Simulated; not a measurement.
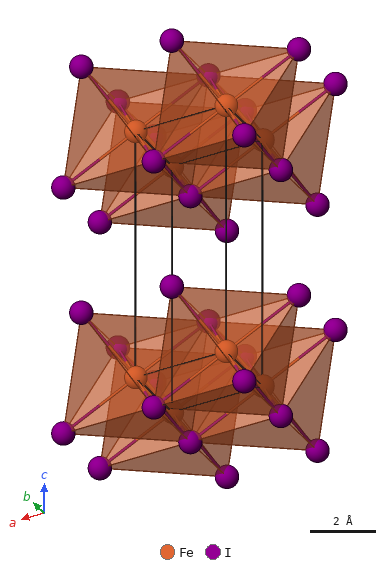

The crystal in a polyhedral representation, seen from a general direction. The lines enclose the conventional unit cell; boundary atoms appear with their images. Some neighbours outside the box are added.

- The structure is one of FeI$_{2}$.
- Space group P-3m1 (No. 164), lattice primitive hexagonal.
- Among the common structure types it is cadmium iodide (CdI₂, 1T) type.
- It has 3 atoms to the cell (1 Fe, 2 I).
- The polyhedra are FeI6 octahedra; they share edges.
- About every Fe there are six I in an octahedral arrangement at about 2.8 Å. Each I atom has three Fe in a trigonal pyramidal arrangement at about 2.8 Å around it.
- The contacts within bonding distance build FeI2 layers parallel to (001).

The structure comes from a structure based on an entry of the Crystallography Open Database. It was relaxed at fixed volume with DFT PBE, scalar-relativistic, plane waves, PAW.

The PBE fixed-volume relaxation behind this (3 atoms in its input) needed 35 s of wall time on 4 threads of Intel Xeon Platinum 8488C (Sapphire Rapids), with a peak memory of 0.81 GiB. The host was shared, and the program was a development build.
